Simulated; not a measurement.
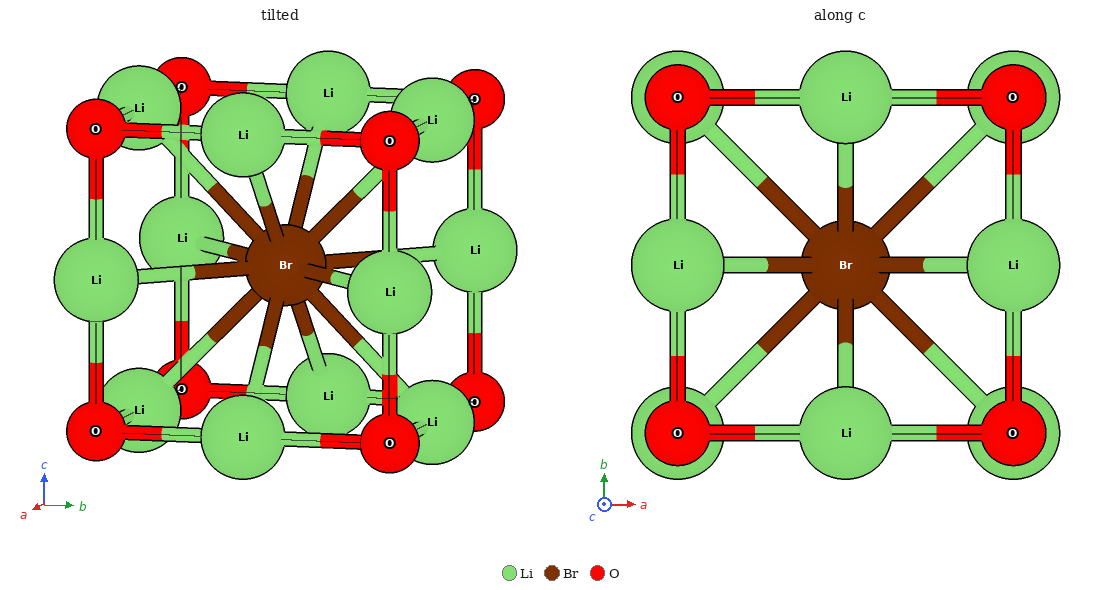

Ball-and-stick drawing of the structure, looking slightly off an axis and along the c axis. The conventional unit cell is drawn as a box. Cell: a = 3.95 Å, b = 3.95 Å, c = 3.95 Å, α = 90.00°, β = 90.00°, γ = 90.00°.

Starting structure: a structure as deposited in the Crystallography Open Database. Earlier steps of the study may have refined or changed the cell and positions. It was the input of a calculation with the program.

### Describe the arrangement of the atoms.

Composition: Li$_{3}$BrO. It is primitive cubic, space group Pm-3m (No. 221). In terms of structure types, this is cubic antiperovskite. Atoms per cell: 5 (3 Li, 1 Br, 1 O). Each Li has four Br and two O in a distorted octahedral arrangement (about 2.8 Å to Br, 2.0 Å to O). Each Br atom is coordinated by twelve Li in a cuboctahedral arrangement at about 2.8 Å. O is linked to six Li in an octahedral arrangement at about 2.0 Å. The bonds build a three-dimensional framework.

Method used: unnamed code, DFT r2SCAN, scalar-relativistic, plane waves, PAW. It ran with a cutoff energy of 500 eV, k-point mesh 6×6×6, Gaussian smearing of 0.02 eV, no spin polarisation.

### Predict the gap.

An insulator at this level, with a gap of 5.17 eV, direct.

### What charge does Bader's analysis assign to each element?

Li +0.89 e; Br -0.95 e; O -1.73 e.

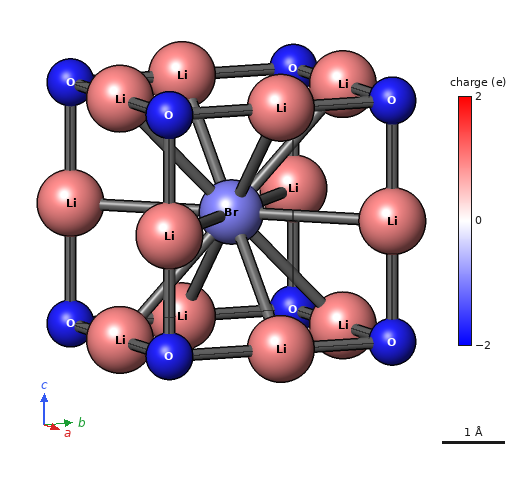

The atoms coloured by those charges. The run's cell of 5 atoms is drawn.

### Is the structure relaxed at this level of theory?

Yes. All forces vanish to within 0.01 eV/Å. The pressure is 0.0 GPa, close to zero.

The r2SCAN single point behind this (5 atoms in its input) took 36 s of wall time on one thread (processor not recorded). The program was a development build.
